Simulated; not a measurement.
**Run report: Al16CN16O2, single-point calculation (part 2 of 2)**

The same run, continued: Al16CN16O2 (slab, 35 atoms in the cell); DFT PBE+D3(BJ), scalar-relativistic, plane waves, PAW, no spin polarisation; cutoff 420 eV, 3×3×1 k-mesh, Gaussian smearing of 0.05 eV. The structure derives from an entry of the Crystallography Open Database. It belongs to a series of runs on one base structure; here: the whole at its places in the relaxed adsorbed structure.

## Output, continued
```
--- Forces (eV/Å), atoms counted from 1 ---
  atom   1  N     -0.00080491    -0.02908390     2.07783401
  atom   2  N     -0.01432808     0.02256566     2.08352316
  atom   3  N     -0.00084693    -0.01914065     2.10752445
  atom   4  N      0.01583582     0.02477902     2.08547336
  atom   5  Al    -0.00456133     0.01440692    -2.94814696
  atom   6  Al     0.00028945    -0.01432214    -2.78975259
  atom   7  Al     0.00392502     0.01516027    -2.95365853
  atom   8  Al     0.00002489    -0.01452330    -2.89138598
  atom   9  N     -0.04118906     0.08574183     2.51140640
  atom  10  N     -0.00017171    -0.10221665     2.08719224
  atom  11  N      0.03682553     0.09512190     2.52506151
  atom  12  N      0.00422100    -0.07888073     2.37748283
  atom  13  Al     0.01254173     0.33883348    -1.43250771
  atom  14  Al     0.21085893    -0.17659168    -1.67549594
  atom  15  Al    -0.02419024     0.02036991    -1.47348074
  atom  16  Al    -0.20131242    -0.18157217    -1.68744369
  atom  17  N      0.00025727     0.00037215    -0.00167353
  atom  18  N     -0.00016716     0.00155698    -0.00558707
  atom  19  N     -0.00020576    -0.00083692    -0.00712430
  atom  20  N     -0.00003417    -0.00000149    -0.00546935
  atom  21  Al     0.00275742    -0.00123128     0.00463586
  atom  22  Al    -0.00040912     0.00143677     0.00634504
  atom  23  Al    -0.00172657     0.00018962     0.00205842
  atom  24  Al     0.00001168    -0.00163325     0.00530071
  atom  25  N      0.00373880    -0.00032066    -0.00268152
  atom  26  N     -0.00227555    -0.00094163    -0.00520180
  atom  27  N     -0.00254664    -0.00539744    -0.00403178
  atom  28  N      0.00201850     0.00384553    -0.00767601
  atom  29  Al    -0.00280127     0.00276621     0.00283473
  atom  30  Al     0.00606567    -0.00313530    -0.00160989
  atom  31  Al     0.00187627    -0.00035940     0.00777158
  atom  32  Al     0.00502093     0.00507334     0.00579806
  atom  33  O      0.00229515    -0.00298772     0.00547389
  atom  34  C     -0.01028228     0.00097795     0.01951919
  atom  35  O     -0.00069978    -0.00001726    -0.02235663
  max |Σ_I F_I| component: 4.86e-5 eV/Å
--- Band table (eV; the first three rows and the last of 5) ---
  k-point 0: bands = ["-22.2066", "-20.1790", "-18.4063", "-17.2520", "-16.6799", "-16.6065", "-16.5677", "-16.1938", "-16.1779", "-16.1056", "-16.0013", "-14.7835", "-14.7489", "-14.6415", "-13.3826", "-12.1697", "-12.1684", "-12.1660", "-9.9077", "-9.3188", "-9.1734", "-8.8939", "-8.7001", "-8.6079", "-8.3144", "-8.2592", "-7.3934", "-7.1224", "-7.0405", "-7.0195", "-6.4538", "-6.2907", "-5.9994", "-5.9456", "-5.8757", "-5.5643", "-5.5361", "-5.4822", "-5.3084", "-4.9464", "-4.9225", "-4.8964", "-4.8502", "-4.8178", "-4.7589", "-4.6772", "-4.5900", "-4.5578", "-4.3037", "-4.2800", "-4.1489", "-3.9888", "-3.9655", "-3.3590", "-3.3104", "-3.2857", "-3.2815", "-3.2653", "-3.1868", "-3.1413", "-3.0995", "-2.4209", "-2.4167", "-1.3983", "-0.9685", "-0.8330", "-0.8295", "-0.8288", "-0.3632", "-0.3561", "-0.3538", "-0.0531", "-0.0531", "0.6491", "1.2579", "1.7540", "1.9457", "2.0457", "2.5728", "2.6623", "2.7982", "3.0261", "3.2877", "3.3803", "3.5433", "3.6405", "3.8071", "4.2271", "4.6092", "4.8209", "5.1076", "5.1509", "5.2071", "5.6378", "6.2044", "6.2597", "6.3868", "6.5807", "6.6078", "6.7691", "6.9059", "6.9630", "7.0410", "7.1092", "7.2647", "7.4680", "7.5045"]
  k-point 1: bands = ["-22.2062", "-20.1769", "-18.1030", "-17.2074", "-16.9616", "-16.7207", "-16.6590", "-16.4069", "-16.1715", "-16.0711", "-15.7556", "-15.1108", "-14.7922", "-14.6764", "-13.1185", "-12.5158", "-12.1759", "-12.1719", "-9.8389", "-8.8525", "-8.5876", "-8.4640", "-8.2196", "-8.0218", "-7.8964", "-7.7838", "-7.5362", "-7.0164", "-6.7707", "-6.6903", "-6.4545", "-6.3693", "-6.2850", "-6.2065", "-6.0236", "-5.9041", "-5.8402", "-5.6915", "-5.5493", "-5.4999", "-5.3791", "-5.3507", "-4.9579", "-4.8236", "-4.7403", "-4.6288", "-4.5817", "-4.5328", "-4.4765", "-4.4323", "-4.2232", "-4.1319", "-4.1196", "-4.0574", "-3.9958", "-3.5119", "-3.2797", "-3.2375", "-3.1060", "-2.9393", "-2.9334", "-2.7938", "-2.6524", "-1.5862", "-1.5816", "-1.3109", "-1.2643", "-0.6531", "-0.6529", "-0.4100", "-0.2658", "-0.2123", "-0.2079", "1.1113", "1.7469", "2.2735", "2.5132", "2.7578", "2.9689", "3.2290", "3.2980", "3.6570", "3.7218", "3.9049", "4.0539", "4.2322", "4.3505", "4.7535", "5.0661", "5.2687", "5.5735", "5.7013", "5.7684", "5.8232", "6.0237", "6.1546", "6.2047", "6.4731", "6.5180", "6.6398", "6.7117", "6.7746", "6.9545", "7.1572", "7.3140", "7.4276", "7.5325"]
  k-point 2: bands = ["-22.2056", "-20.1783", "-18.0826", "-17.2703", "-16.9993", "-16.6546", "-16.6144", "-16.4011", "-16.1744", "-16.1082", "-15.7498", "-15.1233", "-14.7676", "-14.6914", "-13.1184", "-12.5158", "-12.1748", "-12.1730", "-9.8275", "-8.8734", "-8.6242", "-8.3383", "-8.2173", "-8.1114", "-7.9695", "-7.7100", "-7.4306", "-6.9471", "-6.8866", "-6.7279", "-6.4574", "-6.4096", "-6.2629", "-6.1825", "-6.1003", "-5.9430", "-5.8539", "-5.7600", "-5.5536", "-5.4578", "-5.3342", "-5.1378", "-4.9962", "-4.8321", "-4.7670", "-4.6552", "-4.5714", "-4.5426", "-4.4847", "-4.4063", "-4.1914", "-4.1668", "-4.1435", "-4.0545", "-4.0193", "-3.5117", "-3.2685", "-3.2105", "-3.0949", "-2.9589", "-2.9168", "-2.7911", "-2.6609", "-1.5851", "-1.5824", "-1.3202", "-1.2659", "-0.6534", "-0.6527", "-0.4109", "-0.2658", "-0.2099", "-0.2095", "1.2434", "1.5515", "2.1248", "2.4993", "2.7262", "2.9586", "3.1303", "3.4192", "3.5609", "3.7405", "3.9019", "4.1588", "4.3396", "4.3856", "4.7782", "5.0828", "5.3281", "5.5752", "5.6484", "5.8038", "5.8490", "6.0239", "6.0870", "6.2349", "6.4289", "6.4832", "6.5681", "6.6302", "6.7656", "6.9979", "7.2157", "7.3284", "7.4772", "7.5012"]
  k-point 4: bands = ["-22.2056", "-20.1780", "-18.0836", "-17.2736", "-17.0001", "-16.6503", "-16.6115", "-16.4042", "-16.1762", "-16.1042", "-15.7498", "-15.1239", "-14.7644", "-14.6940", "-13.1184", "-12.5158", "-12.1746", "-12.1732", "-9.8535", "-8.8817", "-8.5963", "-8.3152", "-8.2408", "-8.0876", "-7.9726", "-7.7056", "-7.4195", "-6.9480", "-6.9041", "-6.7140", "-6.4625", "-6.3758", "-6.2803", "-6.1938", "-6.1313", "-5.9490", "-5.8243", "-5.7468", "-5.5558", "-5.4728", "-5.3921", "-5.1568", "-4.9840", "-4.8238", "-4.7600", "-4.6528", "-4.5727", "-4.5450", "-4.4793", "-4.4055", "-4.1819", "-4.1690", "-4.1225", "-4.0551", "-4.0152", "-3.5056", "-3.2573", "-3.2238", "-3.0948", "-2.9514", "-2.9254", "-2.7889", "-2.6612", "-1.5843", "-1.5830", "-1.3255", "-1.2656", "-0.6533", "-0.6523", "-0.4108", "-0.2658", "-0.2102", "-0.2093", "1.1334", "1.6016", "2.1944", "2.4640", "2.6991", "3.0237", "3.1632", "3.3931", "3.5845", "3.7664", "3.9394", "4.1806", "4.2490", "4.4137", "4.6584", "5.0842", "5.3605", "5.5276", "5.6273", "5.7858", "5.8627", "6.0275", "6.1242", "6.2594", "6.4146", "6.5041", "6.6035", "6.6467", "6.8302", "6.9322", "7.2063", "7.3464", "7.4890", "7.5045"]
```

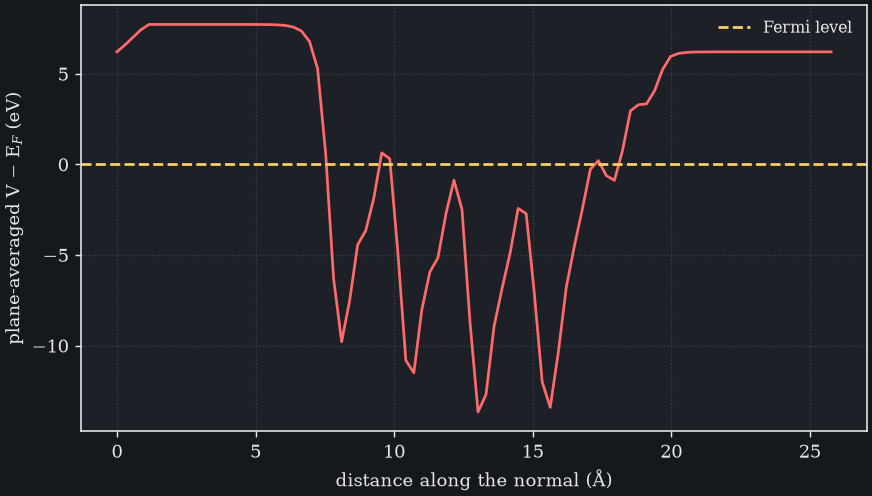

Plane average of the electrostatic potential energy of an electron across the cell, from the Fermi level. The vacuum level lies 6.21 eV above the Fermi level on the upper side and 7.72 eV on the lower.

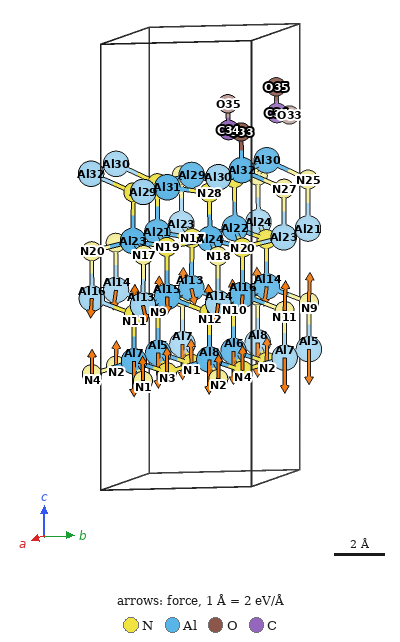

Forces on the atoms as orange arrows (ball-and-stick view of the cell of the calculation, with the vacuum cut short, seen slightly off an axis; neighbours outside the cell are drawn fainter; atoms are numbered from 1 in the order of the input); the smallest are left out. The largest act on Al5, Al7 (2.95 eV/Å); Al8 (2.89 eV/Å); Al6 (2.79 eV/Å); N11 (2.53 eV/Å), among others. The geometry is not a stationary point of this energy.

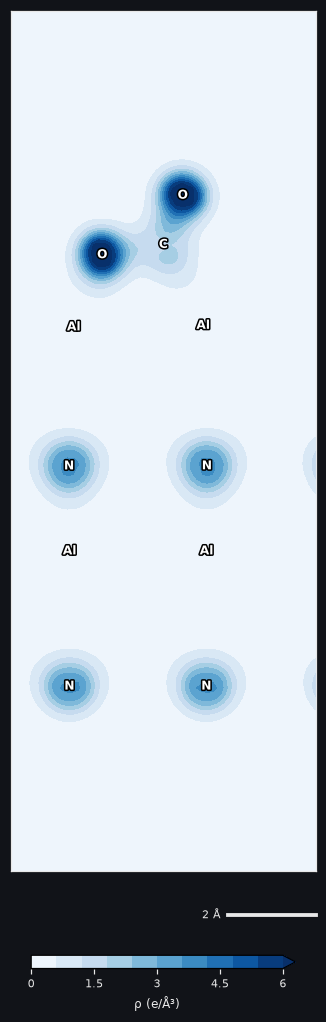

Valence charge density (pseudo) on the (010) plane of the calculation cell, a cut from vacuum to vacuum. Atoms in the plane: N, Al, O and C. C–O (1.21 Å): the density is about 3.4 e/Å³ at the midpoint. Al–O (1.77 Å): ρ at the midpoint is about 0.8 e/Å³. The density dies away to nearly zero in the vacuum. In a PAW calculation such maps are meaningful between the atoms, not at the nuclei.

The PBE+D3(BJ) single point behind this (35 atoms in its input) needed 25 s of wall time on 4 threads of Arm Neoverse V1, with a peak memory of 2 GiB. The command was `dft run input.yaml --threads 4 --pin off --max-ram 10240MiB --backend cpu --events-out ev --progress --plain --runs-dir out`. The host was shared with other jobs. The program was a development build.
